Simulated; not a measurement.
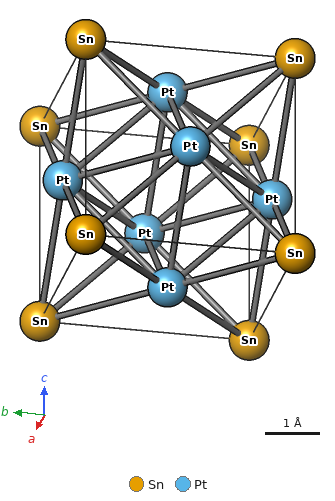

Phonons of solid SnPt3, space group Pm-3m (No. 221), at the zone centre. The picture is a ball-and-stick view of the cell of the calculation, seen from a free direction.

All numbers below come from DFT LDA, scalar-relativistic, plane waves, PAW.

The input:
```yaml
crystal:
  lattice:
    - [3.9803788617, 0.0, 0.0]
    - [0.0, 3.9803788617, 0.0]
    - [0.0, 0.0, 3.9803788617]
  atoms:
    - { symbol: Sn, position: [0.0, 0.0, 0.0] }
    - { symbol: Pt, position: [0.0, 0.5, 0.5] }
    - { symbol: Pt, position: [0.5, 0.0, 0.5] }
    - { symbol: Pt, position: [0.5, 0.5, 0.0] }
basis:
  ecutwfc: 420
kpoints:
  mp_grid: { grid: [10, 10, 10] }
hamiltonian:
  xc: lda
scf:
  occupations: { method: fermi_dirac, width: 0.15 }
output:
  eigenvalues: true
phonons:
  method: dfpt
  eigenvectors: true
```

Run as
```bash
dft run input.yaml --threads 1 --pin off --max-ram 3072MiB --backend cpu --events-out ev --progress --plain --runs-dir out
```

The frequencies depend somewhat on the k-mesh and the smearing.

### Which optical modes does it have, at what frequencies, and is it stable there?

The calculation's cell holds 4 atoms, so there are 9 optical modes, in 3 levels. The optical modes span T₂u + 2T₁u. No level is unstable.

| level | symmetry | frequency (cm⁻¹) | activity |
| --- | --- | --- | --- |
| 1 | T₂u | 92 | silent |
| 2 | T₁u | 106 | infrared-active |
| 3 | T₁u | 180 | infrared-active |

In this calculation the crystal has no gap, so free carriers would screen its infrared response.

The modes drawn as arrows (one member of each degenerate set):

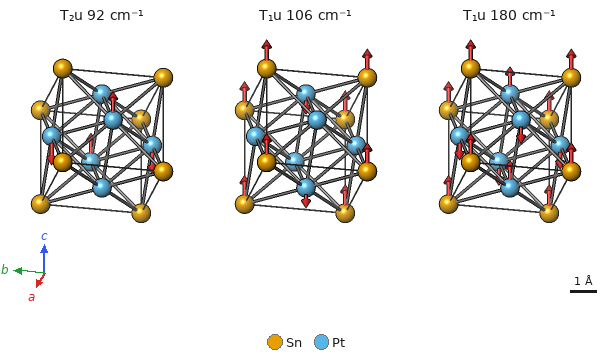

Time and hardware: a run of the LDA phonon calculation behind this needed 2.9 min of wall time on one thread of Intel Xeon Platinum 8259CL (Skylake/Cascade Lake), with a peak memory of 1.8 GiB. The host was shared with other jobs. The program was a development build.
